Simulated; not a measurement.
```cif
data_structure
_symmetry_space_group_name_H-M 'P 1'
_symmetry_Int_Tables_number 1
_cell_length_a 3.9674
_cell_length_b 3.9674
_cell_length_c 9.7664
_cell_angle_alpha 90.000
_cell_angle_beta 90.000
_cell_angle_gamma 90.000
_cell_volume 153.72
loop_
_atom_site_label
_atom_site_type_symbol
_atom_site_fract_x
_atom_site_fract_y
_atom_site_fract_z
_atom_site_occupancy
Lu1 Lu 0.00000 0.00000 0.00000 1
Lu2 Lu 0.50000 0.50000 0.50000 1
Rh1 Rh 0.50000 0.00000 0.25000 1
Rh2 Rh 0.00000 0.50000 0.75000 1
Rh3 Rh 0.00000 0.50000 0.25000 1
Rh4 Rh 0.50000 0.00000 0.75000 1
Si1 Si 0.00000 0.00000 0.61882 1
Si2 Si 0.50000 0.50000 0.11882 1
Si3 Si 0.00000 0.00000 0.38118 1
Si4 Si 0.50000 0.50000 0.88118 1
```

Space group I4/mmm.

The calculation used Kohn-Sham DFT of a periodic cell, revPBE with D3(BJ), built-in PAW.

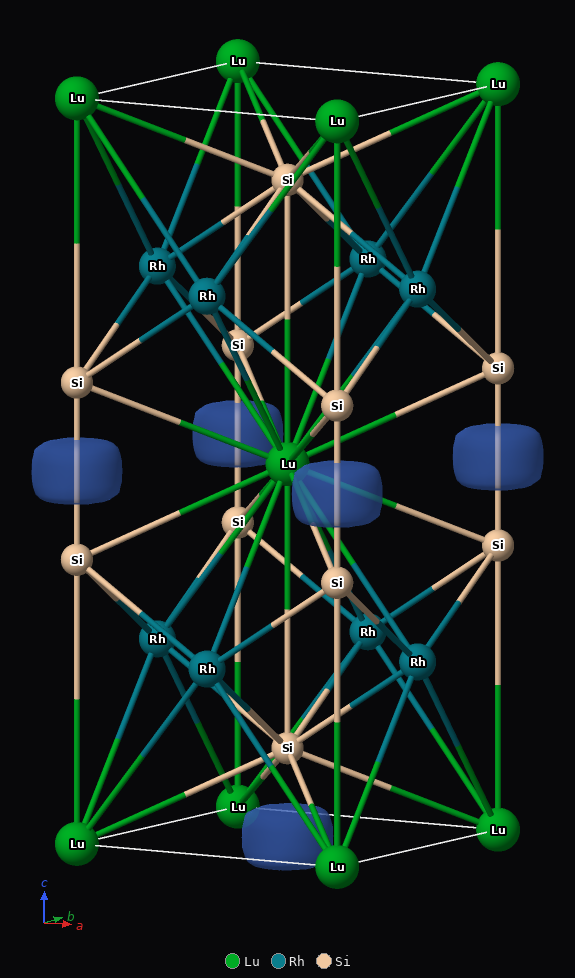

LuSi2Rh2. Isosurface of the electron localisation function at 0.75 (blue), seen at an oblique angle. Core shells and regions of very low density are left out. Sticks mark near contacts.

> Identify the bonds, lone pairs and shells in this picture.

At this value the surface marks out two regions between bonded Si–Si atoms, counted in one cell of 10 atoms. Any copies at cell faces, edges or corners count once. Profiles from the grid: Si–Si (2.32 Å): the ELF peaks at about 0.85 between the atoms. Si–Rh (2.36 Å): the ELF peaks at about 0.65 in the valence shell of Si, 0.9 Å from its nucleus, and is about 0.40 at the midpoint.

Time and hardware: the revPBE+D3(BJ) cell relaxation behind this (5 atoms in its input) took 31 s of wall time on 2 threads of AMD EPYC 9R14 (Zen 4), with a peak memory of 0.67 GiB. The command was `dft run input.yaml --threads 2 --pin off --max-ram 5632MiB --backend cpu --events-out ev --progress --plain --runs-dir out`. The host was shared, and the program was a development build.
